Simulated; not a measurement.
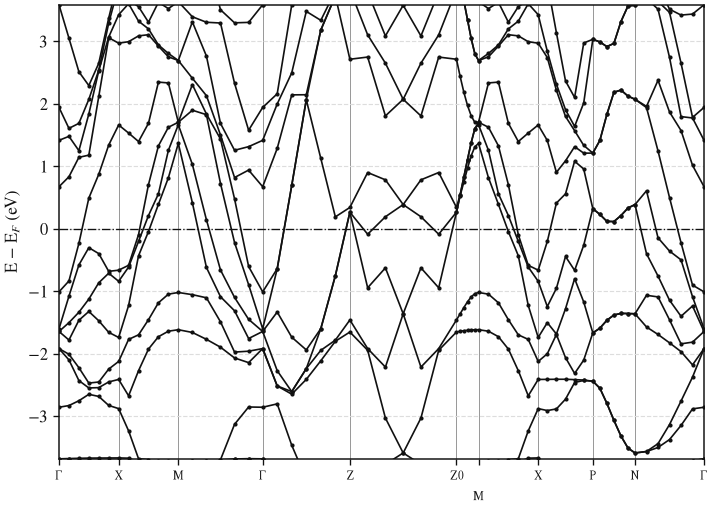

Band structure. Energies are counted from the Fermi level. The path runs straight from each named point to the next. The path has few k points, so lines between them are rough.

Question: Which of these calculations gave it?
A. LuVO$_{4}$, space group I4_1/amd (No. 141), 12 atoms in the cell; PBE+U
B. NaPt$_{3}$O$_{4}$, space group Pm-3n, 16 atoms in the cell, a database entry, rescaled; r2SCAN
C. Pb$_{2}$Au, space group I4/mcm, 6 atoms in the cell; r2SCAN

Answer: C. A metal: bands cross the Fermi level along this path. At Γ the nearest levels lie 1.01 eV below and 0.67 eV above the Fermi level. A body-centred tetragonal lattice: the path Γ–X–M–Γ–Z–Z0–M–X–P–N–Γ runs through the special points of its Brillouin zone.

DFT with r2SCAN, PAW plane waves, no spin polarisation, 8×8×8 k mesh, 500 eV cutoff, Gaussian smearing of 0.26 eV.

The atoms aren't at rest in this cell (largest force 0.5 eV/Å), so the relaxed material can differ. Spin-orbit coupling is left out, which matters for Pb and Au.

Cost: 3 timed runs behind this (inputs of 6 to 16 atoms) needed 64 s to 3.3 min of wall time each, on 1 to 2 threads (processor not recorded). The program was a development build.
